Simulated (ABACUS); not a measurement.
## A series of single points on GaHO2

System: GaHO2 (Pmn2₁, 8 atoms in the cell).
Method: Kohn-Sham DFT of a periodic cell, PBE, PseudoDojo NC SR 0.4.1 PBE standard, no spin polarisation (ABACUS 3.10.1).

The 7 runs differ only in the geometry, by an even scaling of the cell at fixed fractional positions. The structure derives from a Materials Project entry.

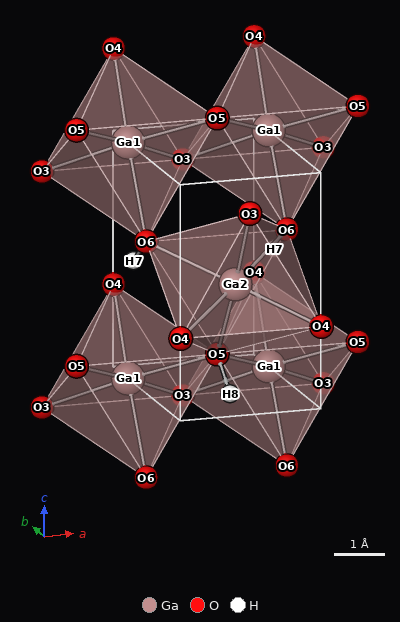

Figure 1. The structure of run 4 (polyhedral view of the cell of the calculation, seen slightly off an axis; polyhedra are completed across the faces of the cell; atoms are numbered from 1 in the order of the input).

**Input of run 4**
```
INPUT_PARAMETERS
suffix              GaHO2
calculation         scf
basis_type          lcao
pseudo_dir          ./
orbital_dir         ./
symmetry            1
dft_functional      pbe
ecutwfc             100
pseudo_rcut         10
nspin               1
nbands              32
ks_solver           genelpa
smearing_method     fd
smearing_sigma      0.00367493
scf_thr             1e-07
scf_nmax            100
mixing_type         broyden
mixing_beta         0.7
cal_force           1
cal_stress          1
out_mul             1
```

**File STRU of run 4**
```
ATOMIC_SPECIES
Ga 69.7230 Ga.upf
O 15.9990 O.upf
H 1.0080 H.upf

NUMERICAL_ORBITAL
Ga_confined-atom_8au_2s2p2d.orb
O_confined-atom_6au_2s2p1d.orb
H_confined-atom_6au_2s1p.orb

LATTICE_CONSTANT
1.8897261246

LATTICE_VECTORS
2.9646530700 0.0000000000 0.0000000000
0.0000000000 4.3335555800 0.0000000000
0.0000000000 0.0000000000 4.9000694500

ATOMIC_POSITIONS
Direct

Ga
0.0
2
0.0000000000 0.7752454800 0.0012510600 1 1 1
0.5000000000 0.2247545200 0.5012510600 1 1 1

O
0.0
4
0.5000000000 0.0088000100 0.8502560500 1 1 1
0.0000000000 0.9911999900 0.3502560500 1 1 1
0.5000000000 0.4950440100 0.1430453400 1 1 1
0.0000000000 0.5049559900 0.6430453400 1 1 1

H
0.0
2
0.0000000000 0.6949349600 0.5187475500 1 1 1
0.5000000000 0.3050650400 0.0187475500 1 1 1
```

**File KPT of run 4**
```
K_POINTS
0
Gamma
9 6 6 0 0 0
```

Command:
```bash
OMP_NUM_THREADS=1 mpirun -np 4 abacus > log
```

Run 3 differs from it as follows:
```diff
-2.9646530700 0.0000000000 0.0000000000
-0.0000000000 4.3335555800 0.0000000000
-0.0000000000 0.0000000000 4.9000694500
+2.9447554700 0.0000000000 0.0000000000
+0.0000000000 4.3044704380 0.0000000000
+0.0000000000 0.0000000000 4.8671820869
```

**Results, with one run withheld**

| run | volume per atom (Å³) | free energy per atom, from the lowest run given (meV) | pressure (GPa) | gap on the mesh (eV) |
| --- | --- | --- | --- | --- |
| 1 | 7.397 | 62.23 | 25.65 | 4.15 |
| 2 | 7.554 | 39.94 | 19.83 | 3.90 |
| 3 | 7.712 | ? | ? | ? |
| 4 | 7.869 | 11.13 | 9.86 | 3.43 |
| 5 | 8.027 | 3.57 | 5.60 | 3.21 |
| 6 | 8.184 | 0.00 | 1.74 | 3.01 |
| 7 | 8.341 | 0.02 | −1.74 | 2.81 |

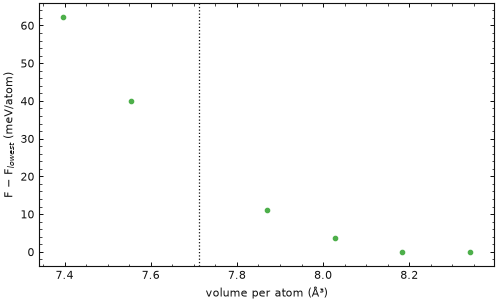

Figure 2. Free energy per atom of the runs given; the dotted line marks run 3.

Estimate the energy of run 3 from the others.

A cubic polynomial in V^(−2/3) (the Birch–Murnaghan form), fitted to the 6 runs given, misses them by at most 0.02 meV per atom. With x = V^(−2/3) − 0.25246 Å⁻², it reads F = 10.257 + 2755.9 x + 1.7963e+05 x² + 2.0082e+05 x³ (meV per atom). At run 3 it gives 23.03 meV per atom, and the run itself gives 23.10. The slope of the fit gives a pressure −dF/dV of 14.56 GPa there, and the run prints 14.58 GPa. The fit has its minimum at 8.262 Å³ per atom, where V d²F/dV² gives 181 GPa. Cell shape and fractional positions are held, so this is the stiffness under even scaling; the relaxed bulk modulus wasn't computed. The gap on the mesh goes, without turning, from 4.15 eV in run 1 to 2.81 eV in run 7; run 3 has 3.66 eV. These are gaps of this functional on this mesh, which can miss the band edges; they aren't the measured gap.

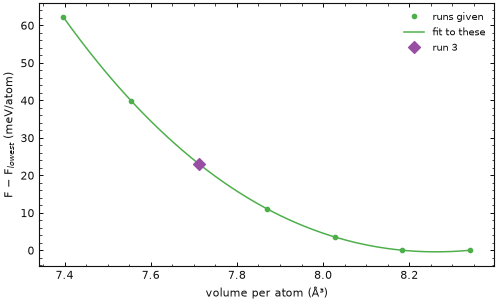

Figure 3. The fit and the withheld run.

**Some lines of the output (run 3)**
```
[...]
 E_Fermi        0.8479301512         11.5366815627
 E_Fermi        0.7687867150         10.4598798705
 E_Fermi        0.7667830333         10.4326183828
 E_Fermi        0.7688394167         10.4605969147
 E_Fermi        0.7686590753         10.4581432438
 E_Fermi        0.7687516599         10.4594029222
 E_Fermi        0.7687537098         10.4594308121
 E_Fermi        0.7687559604         10.4594614328
 E_KS(sigma->0) -440.6781200339      -5995.7334163893
 E_Fermi        0.7687560476         10.4594626191
 final etot is -5995.7334164 eV
 EFERMI = 10.459462619 eV
 TOTAL-PRESSURE: 145.822956 KBAR
 !FINAL_ETOT_IS -5995.7334163892719516 eV
```

Notes: Points of doubt noted for this run: home made orbitals.

Wall times with 8 atoms in the input: PBE single point, 16 s; PBE equation of state (6 runs), 16 to 18 s each. They ran on 4 MPI ranks of Intel Xeon Platinum 8488C (Sapphire Rapids). Each time covers all that its run computed. The hosts were shared with other jobs.
